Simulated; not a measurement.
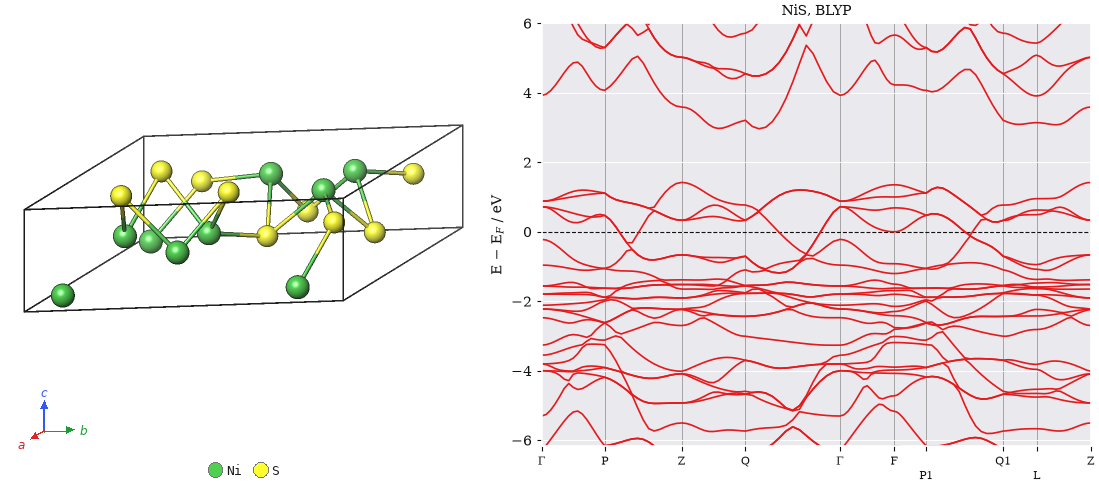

Band structure, beside the structure. Energies are counted from the Fermi level. The path runs straight from each named point to the next.

This input was run:

```yaml
crystal:
  lattice:
    - [4.8095, 2.7767661197, 1.0499666667]
    - [-4.8095, 2.7767661197, 1.0499666667]
    - [0.0, -5.5535322393, 1.0499666667]
  atoms:
    - { symbol: Ni, position: [0.26362, 0.00019, 0.00019], spin: 1.0 }
    - { symbol: Ni, position: [0.00019, 0.00019, 0.26362], spin: 1.0 }
    - { symbol: Ni, position: [0.00019, 0.26362, 0.00019], spin: 1.0 }
    - { symbol: S, position: [0.3916, 0.7288, 0.7288] }
    - { symbol: S, position: [0.7288, 0.7288, 0.3916] }
    - { symbol: S, position: [0.7288, 0.3916, 0.7288] }
hamiltonian:
  xc: blyp
  pseudopotentials: { kind: paw }
magnetization:
  spin_polarized: true
kpoints:
  mp_grid: { grid: [9, 9, 9] }
  band_path:
    path:
      - [0.0, 0.0, 0.0]
      - [0.3452482545, -0.6547517455, 0.3452482545]
      - [0.5, -0.5, 0.5]
      - [0.190496509, 0.190496509, 0.190496509]
      - [0.0, 0.0, 0.0]
      - [0.5, -0.5, 0.0]
      - [0.6547517455, -0.3452482545, -0.3452482545]
      - [0.809503491, -0.190496509, -0.190496509]
      - [0.5, 0.0, 0.0]
      - [0.5, -0.5, 0.5]
    npoints: 14
scf:
  occupations: { method: fermi_dirac, width: 0.05 }
  n_extra_bands: 15
output:
  forces: true
  stress: true
  eigenvalues: true
  fatbands: true
```

System: NiS, space group R3m, 6 atoms in the primitive cell.

Method: BLYP, built-in PAW, collinear spin, ferromagnetic start that ends with little or no moment, no spin-orbit coupling, 9×9×9 k mesh, 420 eV cutoff, Fermi-Dirac smearing of 0.05 eV.

Is there a gap at the Fermi level?

Answer. A metal: bands cross the Fermi level along this path.

The PAW data sets were made with another functional. The cell is at 7 GPa in this functional. Bands are joined in order of energy, so crossings between the computed points show as kinks or gaps. In reduced coordinates of the cell that was run, P is (0.345, −0.655, 0.345), Z is (0.5, −0.5, 0.5), Q is (0.19, 0.19, 0.19), F is (0.5, −0.5, 0), P1 is (0.655, −0.345, −0.345), Q1 is (0.81, −0.19, −0.19) and L is (0.5, 0, 0).

Cost: the BLYP band structure behind this (6 atoms in its input) needed 37 s of wall time on 2 threads of AMD EPYC 9R45 (Zen 5), with a peak memory of 0.83 GiB. The command was `dft run input.yaml --threads 2 --pin off --max-ram 5632MiB --backend cpu --events-out ev --progress --plain --runs-dir out`. The host was shared, so the time is rough. The program was a development build.
